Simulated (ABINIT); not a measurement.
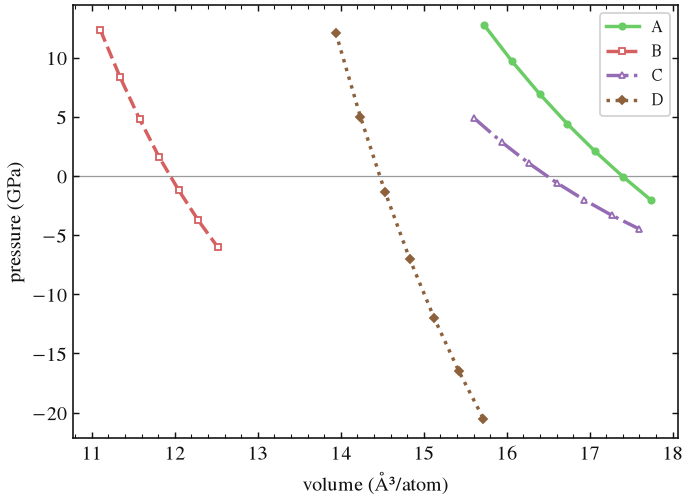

The plot gives the computed pressure against volume, with one curve for each element, for Al, Cu, Tc and Ti (all in space group Fm-3m (No. 225)). The labels are replaced by letters.

Method: plane-wave DFT, no spin polarisation; energies at scaled volumes of the given cell, shape and fractions fixed, counted from the fit's minimum, third-order Birch-Murnaghan fit (ABINIT 10.8.3). Level: PBE.

- occupations: Fermi–Dirac
- smearing width: 0.05 eV
- potentials: JTH PAW PBE v2.0

Question: Which letter stands for which compound?

Answer: A: Ti; B: Cu; C: Al; D: Tc.

Limits of the calculation: pressures at fixed basis lie under the slope of the energies.

Run times: 4 timed runs behind this (PBE equation of state) needed 13 s to 2.6 min of wall time each, on one thread of various Arm Neoverse and Intel Xeon processors. The hosts were shared, so the times are rough.
